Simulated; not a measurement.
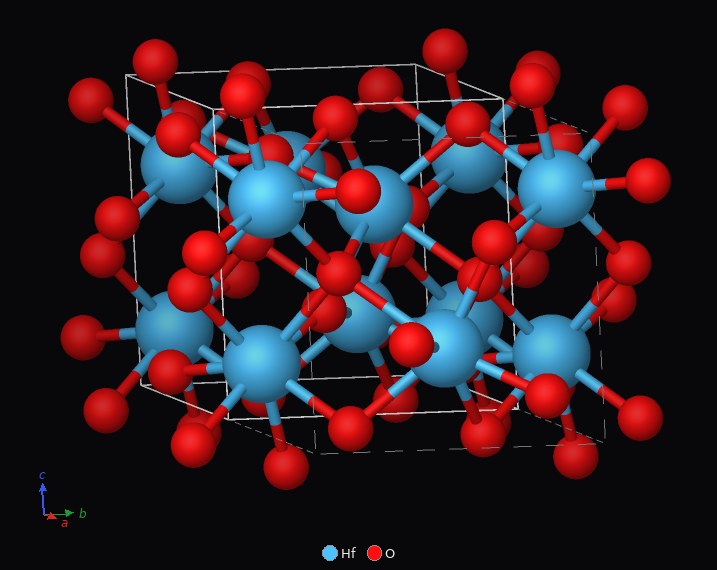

The figure gives a ball-and-stick picture of the atoms, viewed slightly off an axis. A block of 2×1×1 cells is shown, with one conventional unit cell in solid outline. A few atoms beyond the faces are included. Cell: a = 5.161 Å, b = 5.212 Å, c = 5.352 Å, α = 90.00°, β = 99.67°, γ = 90.00°.

It has the composition HfO$_{2}$. It is primitive monoclinic, space group P2_1/c (No. 14). The cell comprises 4 formula units: 4 Hf, 8 O. Hf is coordinated by seven O at about 2.1 to 2.3 Å. O takes two kinds of site: 4e with four Hf in a distorted tetrahedral arrangement at about 2.2 to 2.3 Å; 4e with three Hf at about 2.1 Å. Some metal-metal contacts may not be counted. The bonds build a three-dimensional framework.

It goes back to a structure based on an entry of the Materials Project. The picture shows the end point of a geometry optimisation with DFT PBE, scalar-relativistic, plane waves, PAW.

Cost: a run of the PBE cell relaxation behind this (12 atoms in its input) took 31 s (wall time) on 8 threads of Intel Xeon 6975P-C (Granite Rapids), with a peak memory of 1.4 GiB. The host was shared, so the time is rough. The program was a development build.
